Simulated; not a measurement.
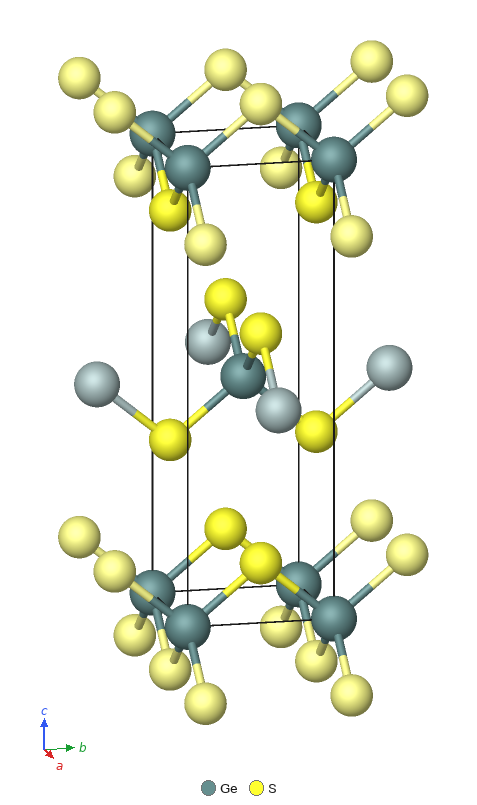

A ball-and-stick rendering, viewed slightly off an axis. The edges of the conventional unit cell are marked. Atoms just outside the outline that bond to atoms inside are added, in fainter colours.

Contacts drawn as bonds: Ge–S up to 2.84 Å (cut-off distances).

Q: What is the chemical formula?

A: GeS$_{2}$. The cell holds 2 Ge, 4 S, counting shared atoms by their share.

Q: Determine the space group.

A: P4_2/nmc (No. 137), with Ge on 2a and S on 4d.

Q: Which atoms are bonded to S?

A: Two Ge in a bent arrangement.

Q: What are the neighbours of Ge?

A: Each Ge has four S in a distorted tetrahedral arrangement.

Q: What kind of network do the bonds form?

A: The bonds build GeS2 layers parallel to (001).

It goes back to a structure listed in the Materials Project. It was relaxed with the program, DFT PBE, scalar-relativistic, plane waves, PAW under a constraint or pressure on the cell, so some stress remains.

Cost: the PBE cell relaxation behind this (6 atoms in its input) took 16 s (wall time) on 2 threads of Intel Xeon Platinum 8259CL (Skylake/Cascade Lake), with a peak memory of 0.54 GiB. The host was shared, so the time is rough. The program was a development build.
